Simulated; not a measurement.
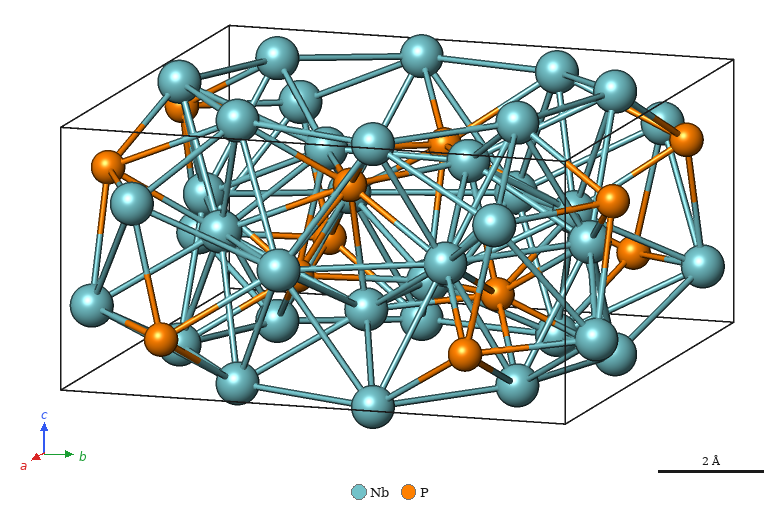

Shown here is a ball-and-stick view of the crystal, taken slightly off an axis. The conventional unit cell is outlined; an atom on or near a face, edge or corner is repeated at each equivalent position. Cell: a = 10.179 Å, b = 10.179 Å, c = 5.134 Å, α = 90.00°, β = 90.00°, γ = 90.00°.

Describe the crystal.

The stoichiometry is Nb$_{3}$P. The symmetry is that of P4_2/n (No. 86), on a primitive tetragonal lattice. Cell content 24 Nb, 8 P; Z = 8. Neighbours within bonding distance: Nb 12 to 14 (mean 13.0) and P 9. Some metal-metal contacts may not be counted.

Provenance: a structure listed in the Materials Project. Earlier steps of the study may have refined or changed the cell and positions. It went into a calculation with the program.

Time and hardware: the PBE single point behind this (32 atoms in its input) took 25 s on 4 threads of Arm Neoverse V1, with a peak memory of 2.6 GiB. The host was shared, and the program was a development build.
